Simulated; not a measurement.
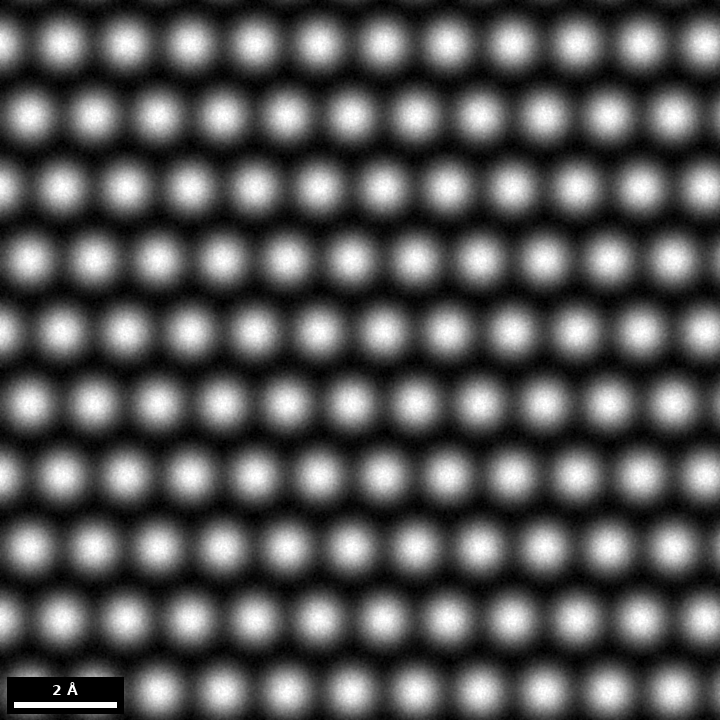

HAADF-like image of a crystal. Simulated incoherent Z contrast: every atom adds Z^1.7 spread by a probe of 0.70 Å full width; channelling and multiple scattering are left out. The display is stretched by a gamma of 0.8; percentages refer to the linear signal. Shot noise was added.

What two-dimensional lattice does the image show, and how large is its cell?

Answer. The pattern repeats on a centred rectangular net of 1.3 × 2.8 Å.

Which plane group does this projection have?

Answer. c2mm: perpendicular mirror lines on a centred net, with further twofold points between them.

How many columns does the smallest repeating cell hold, and how many levels of brightness?

Answer. 1 column in the primitive cell of 1.8 Å², all of one brightness.

The crystal is Co (Im-3m, No. 229) seen along [210]. Structure used: the end point of a relaxation with the program, DFT r2SCAN, scalar-relativistic, plane waves, PAW.

Time and hardware: the r2SCAN cell relaxation behind this needed 71 s of wall time on one thread (processor not recorded). The program was a development build.
